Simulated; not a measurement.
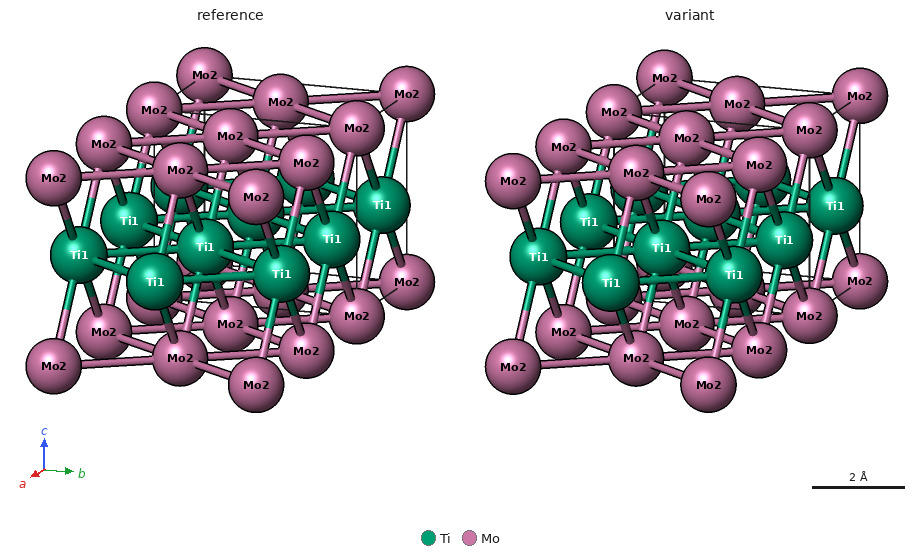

Left: a symmetric starting cell of TiMo. Right: the same structure after one change, at the same scale. The picture is a ball-and-stick view of the conventional cell (2 times the calculation's cell), repeated 3 × 1 × 1 with one cell outlined, seen slightly off an axis. Lengths and directions refer to the drawn axes.

The calculation used DFT PBE, scalar-relativistic, plane waves, PAW. Settings: plane-wave cutoff 420 eV; k-point mesh 16 × 16 × 10; occupations gaussian; smearing width 0.1 eV; no spin polarisation.

**What was changed?**

The cell is strained by +0.4 % along a, −1.3 % along c, −3.4 % along b (volume −4.3 %), the atoms keeping their fractional coordinates. No relaxation follows. The starting cell wasn't computed here and needn't be at equilibrium, so the pressure needn't be due to the change alone.

**And its effect?**

The pressure is 8.2 GPa (not all of it need come from the change, since the unchanged cell can be under pressure at this level too). The principal stresses (compression positive) are 9.9 GPa along b, 9.5 GPa along c, 5.3 GPa along a. All forces vanish by symmetry. Near-neighbour distances before and after: Ti–Ti 2.848 → 2.785 Å, Mo–Mo 2.848 → 2.785 Å, Mo–Ti 2.656 → 2.638 Å. The space group stays Cmmm (No. 65).

Cost: the PBE single point behind this (2 atoms in its input) took 9.1 s (wall time) on one thread (processor not recorded). Launch command: `dft run input.yaml --threads 1 --pin off --max-ram 1331MiB --backend cpu --events-out ev --progress --plain --runs-dir out`. The program was a development build.
